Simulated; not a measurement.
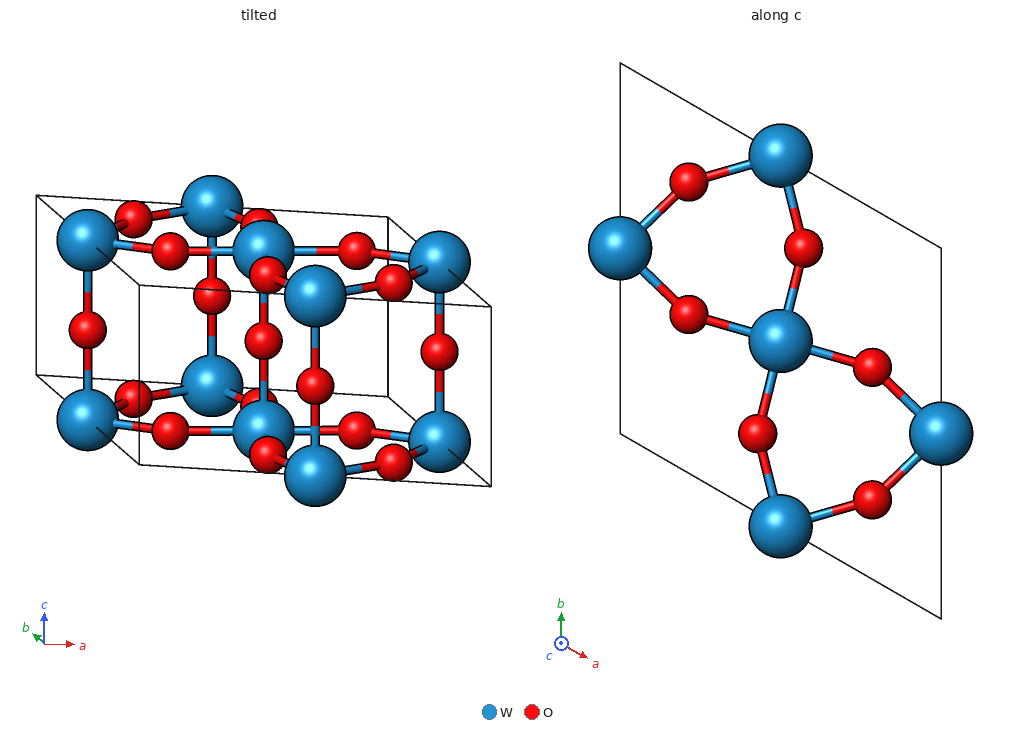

An orthographic ball-and-stick view of the structure, slightly off an axis and along the c axis. One conventional unit cell is framed, with atoms on its boundary repeated.

WO$_{3}$, space group P6/mmm (No. 191), a = 7.382 Å, b = 7.382 Å, c = 3.797 Å, α = 90.00°, β = 90.00°, γ = 120.00°. The cell started as a structure as deposited in the Crystallography Open Database. Earlier steps of the study may have refined or changed the cell and positions. It went into a calculation with the program.

This one geometry was computed with an electronic-structure code (DFT, plane waves, PAW) at six levels of theory: r2SCANh, PBE0, HSE06, PBE, PBE with spin-orbit coupling and r2SCAN. It was relaxed beforehand with r2SCAN.

Which level gives the highest pressure at this volume, and what does that say about its equilibrium volume?

Highest: PBE (5.1 GPa) and PBE with spin-orbit coupling (4.9 GPa), which points to the largest equilibrium volume. Lowest, with the smallest volume: r2SCANh (-2.3 GPa), PBE0 (-2.7 GPa) and HSE06 (-2.7 GPa). Levels within 0.5 GPa of each other can't be told apart.

How does the band gap change with the level of theory?

PBE with spin-orbit coupling: a gap of 0.62 eV, indirect; PBE: a gap of 0.69 eV, indirect; r2SCAN: a gap of 0.97 eV, indirect; r2SCANh: a gap of 1.63 eV, indirect; HSE06: a gap of 1.74 eV, indirect; PBE0: a gap of 2.46 eV, indirect.

Collect the results in a table.

| level | cutoff (eV) | k-mesh of the run's cell | gap (eV) | pressure (GPa) |
| --- | --- | --- | --- | --- |
| r2SCANh | 500 | 3×3×4 | 1.63 | -2.3 |
| PBE0 | 420 | 3×3×4 | 2.46 | -2.7 |
| HSE06 | 420 | 3×3×4 | 1.74 | -2.7 |
| PBE | 420 | 6×6×6 | 0.69 | 5.1 |
| PBE with spin-orbit coupling | 420 | 6×6×6 | 0.62 | 4.9 |
| r2SCAN | 500 | 6×6×6 | 0.97 | 0.0 |

Gaps are taken on the k-mesh, the band path or extra points of each run.

Run times: 6 timed runs behind this (inputs of 12 atoms) took 22 s to 3.6 min of wall time each (median 2.4 min), on 4 threads of Arm Neoverse N1. For example: PBE band structure, 22 s; r2SCAN single point, 22 s; PBE0 single point, 2.9 min; HSE06 single point, 3 min; r2SCANh single point, 3.6 min. Launch command: `dft run input.yaml --threads 4 --pin off --max-ram 7372MiB --backend cpu --events-out ev --progress --plain --runs-dir out`. This isn't a like-for-like benchmark. The hosts were shared, so the times are rough. The program was a development build.
